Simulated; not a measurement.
# Bi₂O₃: energy over volume and cell shape, part 2 of 4

Aim: map the energy of Bi₂O₃ (P-3m1, No. 164; 5 atoms in the cell) over two coordinates, and find its wells, ridges and stiffness.

DFT PBEsol, scalar-relativistic, plane waves, PAW. The steps go on from the part before.

## Step 3: Full relaxation

Contents of input.yaml:

```yaml
crystal:
  lattice:
    - [3.8535231672, 0.0, 0.0]
    - [-1.9267615836, 3.3372489569, 0.0]
    - [0.0, 0.0, 5.9272598622]
  atoms:
    - { symbol: Bi, position: [0.66666667, 0.33333333, 0.75648235] }
    - { symbol: Bi, position: [0.33333333, 0.66666667, 0.24351765] }
    - { symbol: O, position: [0.66666667, 0.33333333, 0.36848129] }
    - { symbol: O, position: [0.33333333, 0.66666667, 0.63151871] }
    - { symbol: O, position: [0.0, 0.0, 0.0] }
basis:
  ecutwfc: 520.0
kpoints:
  mp_grid: { grid: [9, 9, 6] }
hamiltonian:
  xc: pbesol
scf:
  occupations: { method: gaussian, width: 0.02 }
output:
  forces: true
  stress: true
  eigenvalues: true
  write_density: true
  write_potential: true
  elf: true
  volumetric_format: npy
relax:
  adjacent_minimum: "off"
  f_tol: 0.005
  max_steps: 80
  cell: { stress_tol: 0.05 }
```

Command:

```sh
$ dft run input.yaml --threads 1 --pin off --max-ram 2048MiB --backend cpu --events-out ev --progress --plain --runs-dir out
```

The program printed:

```text
Warning: RAYON_NUM_THREADS=1 ignored (pool sized by the plan → 1); use --threads N
Engine: dft, x86_64-unknown-linux-gnu
Pseudopotentials: kind: paw
Pseudopotential: Bi, paw, valence charge 15, recommended cutoff 420 eV (normal), Bi.paw
Pseudopotential: O, paw, valence charge 6, recommended cutoff 420 eV (normal), O.paw
Functional definition: PBEsol
  exchange = pbesol_x
  correlation = pbesol_c
Crystal: 5 atoms, lattice volume = 76.226 Å³
Basis set: ecut = 520 eV, 2009 PW (Γ), exchange–correlation on 60×60×90 points (8 copies of the dense FFT grid, shifted against one another)
Bands: 29, of which v1, the nominal top of the filled ones, is band 24 counted from 1 (23 counted from 0)
Symmetry: 12 space group operations
Space group: P-3m1 (ITA 164), of the structure as read, at distance tolerance 4.2e-5 Å
k-points: 62 of 486
Non-local potential: Bi, projectors of the file, l = 0: 2, l = 1: 2, l = 2: 2, l = 3: 2
Non-local potential: O, projectors of the file, l = 0: 2, l = 1: 2, l = 2: 1
PAW form: soft (Blöchl's): semilocal exchange-correlation on the pseudo side does not see the compensation charge
PAW frozen core: Bi, regenerated for the run's functional, and the local potential with it (the file was generated under x = pbe(κ = 0.804, μ = 0.2195149727645171), c = pbe(β = 0.06672455060314922))
PAW frozen core: O, regenerated for the run's functional, and the local potential with it (the file was generated under x = pbe(κ = 0.804, μ = 0.2195149727645171), c = pbe(β = 0.06672455060314922))
PAW one-centre angular grid: Bi, 590 points (default); XC on 64 Gauss nodes
PAW one-centre angular grid: O, 110 points (default); XC on 64 Gauss nodes
Initial density: superposition of atomic densities (neutral atoms: chi_scale 0, normalization atom), corrected by the library's trained network
Initial wavefunctions: pseudopotential atomic-orbital guess
Functional: x = pbesol(κ = 0.804, μ = 0.12345679012345678), c = pbesol(β = 0.046)
SCF iter   1: F=—  HF=-26164.859732 eV  |F-HF|=—  |Δ(HF+E_count)|=         —  Δρ=1.56e-2  dr2=1.63e-1  ethr=1.77e-3  ⟨swp⟩=7.1  Hψ=8455  notcnv=0
preconditioner: auto → Resta (q_TF=auto, 2.526 Å⁻¹)  ε∞=3.8  [insulator: Δε(μ)=1.028 eV  Ē_g=17.612 eV  σ=0.020 eV  W_gap=1.00  n_scr=22 (ndim 8)  ℏωp=29.5 eV  f_vac=0.029  D(μ)=0.00/eV (n_scr^D=0)  ε∞_Penn≈3.8]
SCF iter   2: F=—  HF=-26164.826353 eV  |F-HF|=—  |Δ(HF+E_count)|=   3.34e-2  Δρ=5.32e-3  dr2=1.45e-2  ethr=3.39e-4  ⟨swp⟩=2.0  Hψ=3251  notcnv=0  defer=62
SCF iter   3: F=—  HF=-26164.822955 eV  |F-HF|=—  |Δ(HF+E_count)|=   3.40e-3  Δρ=1.43e-3  dr2=7.11e-4  ethr=3.01e-5  ⟨swp⟩=2.1  Hψ=2664  notcnv=0  defer=62
SCF iter   4: F=—  HF=-26164.822904 eV  |F-HF|=—  |Δ(HF+E_count)|=   5.10e-5  Δρ=2.37e-4  dr2=3.47e-5  ethr=1.48e-6  ⟨swp⟩=2.1  Hψ=3101  notcnv=0  defer=62
SCF iter   5: F=—  HF=-26164.822921 eV  |F-HF|=—  |Δ(HF+E_count)|=   1.72e-5  Δρ=3.21e-4  dr2=8.94e-5  ethr=7.24e-8  ⟨swp⟩=2.0  Hψ=2517  notcnv=0  defer=62
SCF iter   6: F=—  HF=-26164.822909 eV  |F-HF|=—  |Δ(HF+E_count)|=   1.19e-5  Δρ=5.20e-5  dr2=3.04e-6  ethr=7.24e-8  ⟨swp⟩=2.0  Hψ=2480  notcnv=0  defer=62
SCF iter   7: F=—  HF=-26164.822909 eV  |F-HF|=—  |Δ(HF+E_count)|=   4.53e-7  Δρ=1.24e-5  dr2=1.89e-7  ethr=6.34e-9  ⟨swp⟩=2.8  Hψ=3131  notcnv=0  defer=62
SCF iter   8: F=-26164.822909 eV  HF=-26164.822909 eV  |F-HF|=7.54e-9  |Δ(HF+E_count)|=   1.18e-7  Δρ=2.69e-6  dr2=8.53e-9  ethr=2.08e-10  ⟨swp⟩=14.7  Hψ=14206  notcnv=0
SCF 1 converged in 8 iterations: F = -26164.822909 eV  dr2 = 8.53e-9
relax step   1: F+E_penalty+E_count = -26164.82290870 eV  Δ(F+E_penalty+E_count) = +0.000e0 eV  max|allowed force component| = 7.042e-2 eV/Å  Δτ_max = 0.0000 Å  P = -0.601 GPa  Ω = 76.226 Å³  (8 SCF iters, dr2 threshold 1.00e-7 eV, accepted)
Crystal: 5 atoms, lattice volume = 74.994 Å³
Basis set: ecut = 520 eV, 1971 PW (Γ), exchange–correlation on 60×60×90 points (8 copies of the dense FFT grid, shifted against one another)
Initial density: handed on by an earlier stage of this run
Initial wavefunctions: those handed on with the density
iter 1 solved again at ethr=1.21e-5 eV; its pass at ethr=3.10e-3 eV (dr2=5.80e-3 eV) is discarded
SCF iter   1: F=—  HF=-26164.820001 eV  |F-HF|=—  |Δ(HF+E_count)|=         —  Δρ=2.77e-3  dr2=5.82e-3  ethr=1.21e-5  ⟨swp⟩=2.3  Hψ=9762  notcnv=0
preconditioner: auto → Resta (q_TF=auto, 2.533 Å⁻¹)  ε∞=3.8  [insulator: Δε(μ)=1.141 eV  Ē_g=17.702 eV  σ=0.020 eV  W_gap=1.00  n_scr=22 (ndim 8)  ℏωp=29.7 eV  f_vac=0.028  D(μ)=0.00/eV (n_scr^D=0)  ε∞_Penn≈3.8]
SCF iter   2: F=—  HF=-26164.819069 eV  |F-HF|=—  |Δ(HF+E_count)|=   9.31e-4  Δρ=1.48e-3  dr2=1.53e-3  ethr=1.21e-5  ⟨swp⟩=3.0  Hψ=3593  notcnv=0
SCF iter   3: F=—  HF=-26164.818884 eV  |F-HF|=—  |Δ(HF+E_count)|=   1.85e-4  Δρ=9.51e-4  dr2=4.92e-4  ethr=3.19e-6  ⟨swp⟩=2.0  Hψ=2629  notcnv=0
SCF iter   4: F=—  HF=-26164.818843 eV  |F-HF|=—  |Δ(HF+E_count)|=   4.19e-5  Δρ=2.90e-4  dr2=3.39e-5  ethr=1.02e-6  ⟨swp⟩=2.3  Hψ=2409  notcnv=0
SCF iter   5: F=—  HF=-26164.818848 eV  |F-HF|=—  |Δ(HF+E_count)|=   5.43e-6  Δρ=6.69e-5  dr2=2.40e-6  ethr=7.07e-8  ⟨swp⟩=2.0  Hψ=2553  notcnv=0
SCF iter   6: F=-26164.818848 eV  HF=-26164.818848 eV  |F-HF|=6.56e-8  |Δ(HF+E_count)|=   1.03e-7  Δρ=2.13e-5  dr2=3.12e-7  ethr=1.04e-9  ⟨swp⟩=11.8  Hψ=16951  notcnv=0
SCF 2 converged in 6 iterations: F = -26164.818848 eV  dr2 = 3.12e-7
  Residual-converged pass: ⟨swp⟩=1.0  Hψ=2048  notcnv=0  max |occ|·‖R‖ = 7.1e-9 eV (tolerance 1.0e-8 eV)  dr2=3.12e-7  dr2_onsite=1.87e-8  max |Δocc| = 0.0e0
relax step   2: F+E_penalty+E_count = -26164.81884805 eV  Δ(F+E_penalty+E_count) = +4.061e-3 eV  max|allowed force component| = 2.093e-1 eV/Å  Δτ_max = 0.0219 Å  P = +0.947 GPa  Ω = 74.994 Å³  energy of the carried Pulay correction = +6.944e-5 eV  (6 SCF iters, dr2 threshold 5.00e-7 eV, rejected (line search))
Crystal: 5 atoms, lattice volume = 75.805 Å³
Basis set: ecut = 520 eV, 1995 PW (Γ), exchange–correlation on 60×60×90 points (8 copies of the dense FFT grid, shifted against one another)
iter 1 solved again at ethr=6.28e-6 eV; its pass at ethr=3.10e-3 eV (dr2=3.02e-3 eV) is discarded
SCF iter   1: F=—  HF=-26164.824759 eV  |F-HF|=—  |Δ(HF+E_count)|=         —  Δρ=1.95e-3  dr2=2.95e-3  ethr=6.28e-6  ⟨swp⟩=2.4  Hψ=9777  notcnv=0
preconditioner: auto → Resta (q_TF=auto, 2.528 Å⁻¹)  ε∞=3.8  [insulator: Δε(μ)=1.153 eV  Ē_g=17.660 eV  σ=0.020 eV  W_gap=1.00  n_scr=22 (ndim 8)  ℏωp=29.5 eV  f_vac=0.028  D(μ)=0.00/eV (n_scr^D=0)  ε∞_Penn≈3.8]
SCF iter   2: F=—  HF=-26164.824299 eV  |F-HF|=—  |Δ(HF+E_count)|=   4.60e-4  Δρ=1.06e-3  dr2=8.07e-4  ethr=6.14e-6  ⟨swp⟩=3.0  Hψ=3594  notcnv=0
SCF iter   3: F=—  HF=-26164.824198 eV  |F-HF|=—  |Δ(HF+E_count)|=   1.01e-4  Δρ=6.68e-4  dr2=2.42e-4  ethr=1.68e-6  ⟨swp⟩=2.0  Hψ=2432  notcnv=0
SCF iter   4: F=—  HF=-26164.824172 eV  |F-HF|=—  |Δ(HF+E_count)|=   2.61e-5  Δρ=2.45e-4  dr2=2.48e-5  ethr=5.05e-7  ⟨swp⟩=1.8  Hψ=1905  notcnv=0
SCF iter   5: F=—  HF=-26164.824194 eV  |F-HF|=—  |Δ(HF+E_count)|=   2.22e-5  Δρ=4.35e-5  dr2=8.79e-7  ethr=5.17e-8  ⟨swp⟩=2.6  Hψ=3043  notcnv=0
SCF iter   6: F=—  HF=-26164.824186 eV  |F-HF|=—  |Δ(HF+E_count)|=   7.58e-6  Δρ=1.05e-5  dr2=7.82e-8  ethr=1.83e-9  ⟨swp⟩=2.2  Hψ=2645  notcnv=0
SCF iter   7: F=—  HF=-26164.824186 eV  |F-HF|=—  |Δ(HF+E_count)|=   3.12e-9  Δρ=3.14e-6  dr2=7.37e-9  ethr=1.63e-10  ⟨swp⟩=2.0  Hψ=2554  notcnv=0
SCF iter   8: F=—  HF=-26164.824186 eV  |F-HF|=—  |Δ(HF+E_count)|=   1.71e-9  Δρ=5.47e-7  dr2=2.75e-10  ethr=1.54e-11  ⟨swp⟩=2.2  Hψ=2611  notcnv=0
SCF iter   9: F=-26164.824186 eV  HF=-26164.824186 eV  |F-HF|=7.28e-12  |Δ(HF+E_count)|=  3.78e-10  Δρ=1.49e-7  dr2=2.39e-11  ethr=1.00e-12  ⟨swp⟩=7.0  Hψ=9828  notcnv=0
SCF 3 converged in 9 iterations: F = -26164.824186 eV  dr2 = 2.39e-11
relax step   3: F+E_penalty+E_count = -26164.82418630 eV  Δ(F+E_penalty+E_count) = -1.278e-3 eV  max|allowed force component| = 8.361e-3 eV/Å  Δτ_max = 0.0066 Å  P = -0.065 GPa  Ω = 75.805 Å³  energy of the carried Pulay correction = +2.359e-5 eV  (9 SCF iters, accepted)
Crystal: 5 atoms, lattice volume = 75.782 Å³
iter 1 solved again at ethr=2.35e-9 eV; its pass at ethr=3.10e-3 eV (dr2=1.13e-6 eV) is discarded
SCF iter   1: F=—  HF=-26164.824195 eV  |F-HF|=—  |Δ(HF+E_count)|=         —  Δρ=4.08e-5  dr2=9.67e-7  ethr=2.35e-9  ⟨swp⟩=2.5  Hψ=9034  notcnv=0
preconditioner: auto → Resta (q_TF=auto, 2.528 Å⁻¹)  ε∞=3.8  [insulator: Δε(μ)=1.157 eV  Ē_g=17.662 eV  σ=0.020 eV  W_gap=1.00  n_scr=22 (ndim 8)  ℏωp=29.6 eV  f_vac=0.028  D(μ)=0.00/eV (n_scr^D=0)  ε∞_Penn≈3.8]
SCF iter   2: F=—  HF=-26164.824200 eV  |F-HF|=—  |Δ(HF+E_count)|=   4.55e-6  Δρ=1.68e-5  dr2=2.25e-7  ethr=2.01e-9  ⟨swp⟩=2.0  Hψ=2593  notcnv=0
SCF iter   3: F=—  HF=-26164.824200 eV  |F-HF|=—  |Δ(HF+E_count)|=   3.28e-8  Δρ=1.05e-5  dr2=7.91e-8  ethr=4.68e-10  ⟨swp⟩=2.1  Hψ=2316  notcnv=0
SCF iter   4: F=—  HF=-26164.824200 eV  |F-HF|=—  |Δ(HF+E_count)|=   5.10e-9  Δρ=7.17e-6  dr2=4.59e-8  ethr=1.65e-10  ⟨swp⟩=2.6  Hψ=3036  notcnv=0
SCF iter   5: F=-26164.824200 eV  HF=-26164.824200 eV  |F-HF|=9.60e-10  |Δ(HF+E_count)|=   6.11e-9  Δρ=1.75e-6  dr2=2.17e-9  ethr=4.26e-11  ⟨swp⟩=6.8  Hψ=11350  notcnv=0
SCF 4 converged in 5 iterations: F = -26164.824200 eV  dr2 = 2.17e-9
relax step   4: F+E_penalty+E_count = -26164.82419958 eV  Δ(F+E_penalty+E_count) = -1.328e-5 eV  max|allowed force component| = 5.784e-3 eV/Å  Δτ_max = 0.0002 Å  P = -0.018 GPa  Ω = 75.782 Å³  energy of the carried Pulay correction = +2.487e-5 eV  (5 SCF iters, dr2 threshold 2.05e-8 eV, accepted)
Crystal: 5 atoms, lattice volume = 75.771 Å³
iter 1 solved again at ethr=3.77e-9 eV; its pass at ethr=3.10e-3 eV (dr2=1.81e-6 eV) is discarded
SCF iter   1: F=—  HF=-26164.824201 eV  |F-HF|=—  |Δ(HF+E_count)|=         —  Δρ=5.27e-5  dr2=1.75e-6  ethr=3.77e-9  ⟨swp⟩=2.0  Hψ=8999  notcnv=0
preconditioner: auto → Resta (q_TF=auto, 2.528 Å⁻¹)  ε∞=3.8  [insulator: Δε(μ)=1.158 eV  Ē_g=17.663 eV  σ=0.020 eV  W_gap=1.00  n_scr=22 (ndim 8)  ℏωp=29.6 eV  f_vac=0.028  D(μ)=0.00/eV (n_scr^D=0)  ε∞_Penn≈3.8]
SCF iter   2: F=—  HF=-26164.824206 eV  |F-HF|=—  |Δ(HF+E_count)|=   4.56e-6  Δρ=2.69e-5  dr2=5.02e-7  ethr=3.65e-9  ⟨swp⟩=3.0  Hψ=3327  notcnv=0
SCF iter   3: F=—  HF=-26164.824206 eV  |F-HF|=—  |Δ(HF+E_count)|=   5.95e-8  Δρ=1.69e-5  dr2=1.68e-7  ethr=1.05e-9  ⟨swp⟩=2.0  Hψ=2248  notcnv=0
SCF iter   4: F=—  HF=-26164.824206 eV  |F-HF|=—  |Δ(HF+E_count)|=   1.73e-8  Δρ=6.97e-6  dr2=3.50e-8  ethr=3.50e-10  ⟨swp⟩=2.1  Hψ=2090  notcnv=0
SCF iter   5: F=—  HF=-26164.824206 eV  |F-HF|=—  |Δ(HF+E_count)|=   3.31e-9  Δρ=1.86e-6  dr2=3.72e-9  ethr=7.30e-11  ⟨swp⟩=2.2  Hψ=2384  notcnv=0
SCF iter   6: F=-26164.824206 eV  HF=-26164.824206 eV  |F-HF|=4.29e-10  |Δ(HF+E_count)|=   1.32e-9  Δρ=6.68e-7  dr2=4.92e-10  ethr=4.36e-12  ⟨swp⟩=7.7  Hψ=10526  notcnv=0
SCF 5 converged in 6 iterations: F = -26164.824206 eV  dr2 = 4.92e-10
relax step   5: F+E_penalty+E_count = -26164.82420592 eV  Δ(F+E_penalty+E_count) = -6.339e-6 eV  max|allowed force component| = 2.673e-3 eV/Å  Δτ_max = 0.0002 Å  P = +0.013 GPa  Ω = 75.771 Å³  energy of the carried Pulay correction = +2.548e-5 eV  (6 SCF iters, dr2 threshold 2.09e-9 eV, accepted)
Initial wavefunctions: pseudopotential atomic-orbital guess (no wavefunctions were taken with the density)
iter 1 solved again at ethr=5.04e-8 eV; its pass at ethr=3.10e-3 eV (dr2=2.42e-5 eV) is discarded
SCF iter   1: F=—  HF=-26164.824160 eV  |F-HF|=—  |Δ(HF+E_count)|=         —  Δρ=4.09e-6  dr2=2.10e-9  ethr=5.04e-8  ⟨swp⟩=3.9  Hψ=14043  notcnv=0
eigensolver tolerance schedule: the retry pair's looser diagonalisation over-reported the residual by 11499.85 of it (diagonalisation noise at 0.23 of the residual, at the tolerance the schedule requests for it); recorded, not acted on — ethr = c·dr2/N_el stays at c = 1.0e-1
SCF iter   2: F=—  HF=-26164.824181 eV  |F-HF|=—  |Δ(HF+E_count)|=   2.08e-5  Δρ=2.18e-6  dr2=8.42e-10  ethr=4.38e-12  ⟨swp⟩=4.0  Hψ=4980  notcnv=0
SCF iter   3: F=—  HF=-26164.824181 eV  |F-HF|=—  |Δ(HF+E_count)|=  7.64e-10  Δρ=1.02e-6  dr2=2.20e-10  ethr=1.75e-12  ⟨swp⟩=2.0  Hψ=2353  notcnv=0
SCF iter   4: F=-26164.824181 eV  HF=-26164.824181 eV  |F-HF|=4.00e-11  |Δ(HF+E_count)|=  3.17e-10  Δρ=1.87e-7  dr2=3.52e-11  ethr=1.00e-12  ⟨swp⟩=5.5  Hψ=9980  notcnv=0
SCF 6 converged in 4 iterations: F = -26164.824181 eV  dr2 = 3.52e-11
relax step   6: F+E_penalty+E_count = -26164.82418072 eV  Δ(F+E_penalty+E_count) = +2.520e-5 eV  max|allowed force component| = 2.690e-3 eV/Å  Δτ_max = 0.0000 Å  P = +0.013 GPa  Ω = 75.771 Å³  stress off target by 3.66e-2 GPa  SCF on the basis re-selected at this cell (its energy is not comparable with the rows above)  (4 SCF iters)
basis re-selected at this cell: Δ(F+E_penalty+E_count) = +2.520e-5 eV, ΔP = +0.000 GPa vs the last step (what re-selecting the basis moved, of the pressure what is left beyond the Pulay correction that the steps carried, after the strain that the cell walked since its last selection, with what the two solves' SCF thresholds leave and, on support functions, any second-order correction that the steps lacked; it is no measure of the basis error at this ecutwfc). This SCF's stress stands 3.66e-2 GPa from its target on what of the cell is left free (relax.cell.stress_tol is 5.00e-2 GPa) and its largest allowed force component is 2.69e-3 eV/Å (relax.f_tol is 5.00e-3 eV/Å): within both
SCF converged after 4 iterations
Free energy (F): -26164.824181 eV
Harris-Foulkes:  -26164.824181 eV  (|F-HF|=4.00e-11)
Internal energy: -26164.824181 eV  (E = F + TS)
E sigma→0 (E₀):  -26164.824181 eV
Fermi energy:    11.828899 eV
--- Per-component energies (eV) ---
  E_band       = -104.491782
  E_kinetic    = 1124.530032
  E_local      = -3494.207058  (includes V_loc(G=0)·N_el)
  E_nonlocal   = 1278.044623
  E_hartree    = 1119.724003
  E_xc         = -522.027887
  E_vxc        = -572.038346  (∫ρ·V_xc dr)
  E_paw        = -21474.072396  (= ΣΔE_a)
  E_vpaw       = -680.270611  (= ΣTr[D̂ρ^β])
  E_aug_tail   = 0.001705  (compensation charges beyond the density's cutoff)
  E_ewald      = -4197.102571
  E_core_change = 0.285368  (= ΣΔE_core)
  E_smearing   = -0.000000  (= −TS)
  E_closure    = 0.000000  (closes the sum)
  Σ components = -26164.824181   (vs F -26164.824181, Δ=0.00e0)
--- Forces (eV/Å), atoms counted from 1 ---
  atom   1  Bi     0.00000000    -0.00000000     0.00269023
  atom   2  Bi     0.00000000     0.00000000    -0.00269023
  atom   3  O      0.00000000    -0.00000000    -0.00254484
  atom   4  O      0.00000000     0.00000000     0.00254484
  atom   5  O      0.00000000     0.00000000     0.00000000
  max |Σ_I F_I| component: 7.40e-17 eV/Å
--- Stress (GPa, compression-positive) ---
        0.001829      -0.000000       0.000000
       -0.000000       0.001829      -0.000000
       -0.000000      -0.000000       0.036568
  P = ⅓ Tr σ = 0.0134 GPa (0.134 kbar)
--- Band table (eV; the first three rows and the last of 62) ---
  k-point 0: bands = ["-11.3440", "-11.2057", "-11.1947", "-11.1947", "-11.1875", "-11.1875", "-11.1764", "-11.1764", "-11.1042", "-11.1042", "-7.9544", "-5.8167", "-5.3824", "1.4051", "3.2734", "6.6693", "7.2653", "7.2653", "8.6310", "8.6310", "9.0585", "9.0585", "9.2139", "10.8904", "13.4946", "15.4575", "15.4575", "15.8968", "15.8968"]
  k-point 1: bands = ["-11.3400", "-11.2070", "-11.2015", "-11.2015", "-11.1904", "-11.1904", "-11.1645", "-11.1645", "-11.1064", "-11.1064", "-7.9185", "-5.9837", "-5.2784", "1.4645", "3.2595", "6.7239", "7.2782", "7.2782", "8.6182", "8.6182", "9.0712", "9.0712", "9.2994", "10.8770", "13.2348", "14.9540", "14.9540", "16.4591", "16.4591"]
  k-point 2: bands = ["-11.3315", "-11.2101", "-11.2066", "-11.2066", "-11.1975", "-11.1975", "-11.1451", "-11.1451", "-11.1138", "-11.1138", "-7.8367", "-6.2383", "-5.1594", "1.5872", "3.2222", "6.8615", "7.3047", "7.3047", "8.5918", "8.5918", "9.0974", "9.0974", "9.5193", "10.7318", "12.7860", "14.4846", "14.4846", "16.0691", "17.0536"]
  k-point 61: bands = ["-11.3456", "-11.3456", "-11.1988", "-11.1844", "-11.1844", "-11.1595", "-11.1581", "-11.1424", "-11.1134", "-11.1134", "-6.2173", "-6.2173", "-5.0420", "0.7468", "0.7468", "5.0397", "7.5206", "7.5323", "7.5323", "8.1035", "8.1035", "9.3882", "10.5683", "10.5683", "14.9423", "15.0400", "15.0400", "16.7793", "16.8290"]
--- Relaxed structure (5 steps of the walk, 4 accepted, 1 SCFs on fresh bases) ---
  F+E_penalty+E_count = -26164.82418072 eV   max|allowed force component| = 2.690e-3 eV/Å   (the final SCF, on the basis selected at the relaxed cell)
  cell:  # Å, volume = 75.7713 Å³
    - [3.847879972917102, 4.667672134006224e-34, 3.267370493804357e-33]
    - [-1.923939986458551, 3.3323618072595877, -7.292936949322737e-33]
    - [5.384651490840272e-33, -2.5128373623921273e-33, 5.9092299920693465]
  atoms:
    - { symbol: Bi, position: [0.6666666666666666, 0.3333333333333333, 0.757542379429964] }
    - { symbol: Bi, position: [0.3333333333333333, 0.6666666666666666, 0.2424576205700357] }
    - { symbol: O, position: [0.6666666666666666, 0.3333333333333333, 0.3681366921297863] }
    - { symbol: O, position: [0.3333333333333333, 0.6666666666666666, 0.6318633078702137] }
    - { symbol: O, position: [6.486521609357251e-36, -4.6168085612306285e-35, 3.109605004801063e-20] }
```

Run time: 35 s. Hardware: 1 thread of Intel Xeon 6975P-C (Granite Rapids), shared host; peak memory 0.52 GiB.

The steps of the relaxation:

| step | E - E(step 1) (eV/cell) | largest force component (eV/Å) | pressure (GPa) | volume (Å³) |
| --- | --- | --- | --- | --- |
| 1 | 0.0000 | 0.0704 | -0.60 | 76.23 |
| 2 | 0.0041 | 0.2093 | 0.95 | 74.99 |
| 3 | -0.0013 | 0.0084 | -0.06 | 75.80 |
| 4 | -0.0013 | 0.0058 | -0.02 | 75.78 |
| 5 | -0.0013 | 0.0027 | 0.01 | 75.77 |
| 6 | -0.0013 | 0.0027 | 0.01 | 75.77 |

Step 1 is the start. Step 6 repeats the geometry before it on a plane-wave basis chosen anew for that cell, so its energy need not be comparable with the rows above. Step 2 was tried and not accepted.

|  | before | after | change |
| --- | --- | --- | --- |
| a (Å) | 3.854 | 3.848 | -0.1 % |
| b (Å) | 3.854 | 3.848 | -0.1 % |
| c (Å) | 5.927 | 5.909 | -0.3 % |
| volume (Å³/atom) | 15.25 | 15.15 | -0.6 % |
| shortest distance (Å) | 2.300 | 2.301 | +0.1 % |
| space group (0.01 Å) | P-3m1 | P-3m1 | same |

Forces and stress were held to the start's 12 operations: a distortion of lower symmetry was not tested.

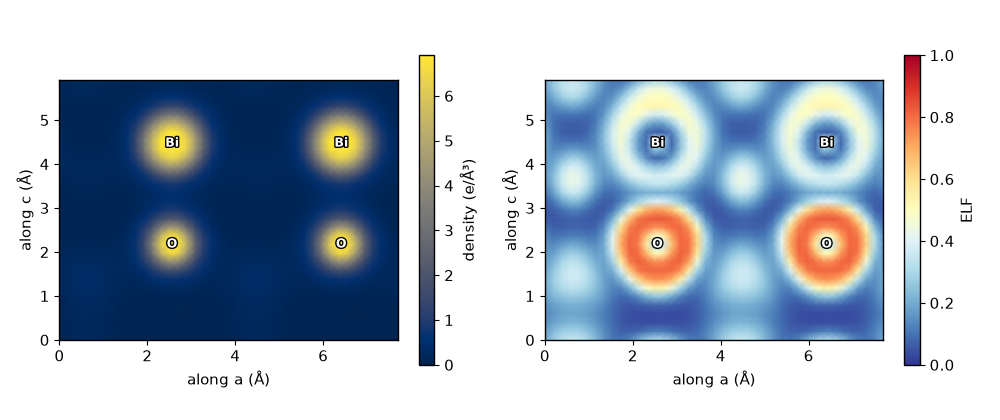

Density (left) and ELF (right) in a lattice plane of the grid's cell (edges 3.85 and 5.91 Å, at 0.333 of the third edge), which holds Bi and O. Only atoms in the plane are labelled; the density scale stops at 6.91 e/Å³. Both are smooth fields of the valence electrons: close to the nuclei they are not physical.

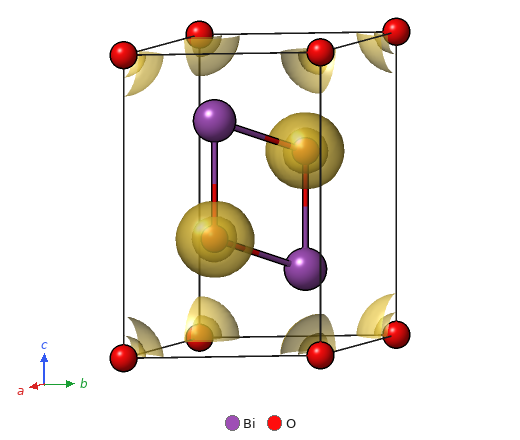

Surface of ELF = 0.77, drawn in one cell.

Maxima of ELF outside the ion cores: 0.83 in the shell around O, 0.6 Å from O.

[end of part 2 of 4]
